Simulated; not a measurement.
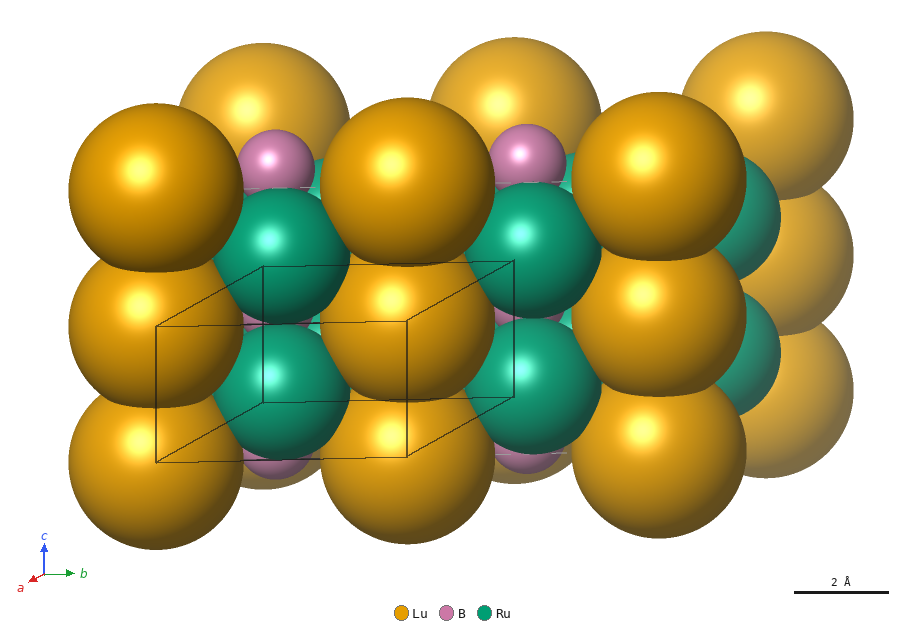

Structure drawing (space-filling), viewed from a general direction. Shown are 1×2×2 repeats of the conventional unit cell, one of them outlined in solid lines.

- The stoichiometry is LuB$_{2}$Ru$_{3}$.
- Space group: P6/mmm (No. 191). Lattice: primitive hexagonal.
- This arrangement goes by the name CeCo₃B₂ type.
- One cell contains 1 Lu, 2 B, 3 Ru, 6 atoms in all.
- About every B there are six Ru and three Lu (about 2.2 Å to Ru, 3.1 Å to Lu). Some metal-metal contacts may not be counted.

Provenance: a structure as deposited in the Crystallography Open Database. It was relaxed at fixed volume with the program, DFT HSE06, scalar-relativistic, plane waves, PAW.

Cost: the HSE06 fixed-volume relaxation behind this (6 atoms in its input) took 5.9 min of wall time on 4 threads of Arm Neoverse V1, with a peak memory of 4.7 GiB. The host was shared, and the program was a development build.
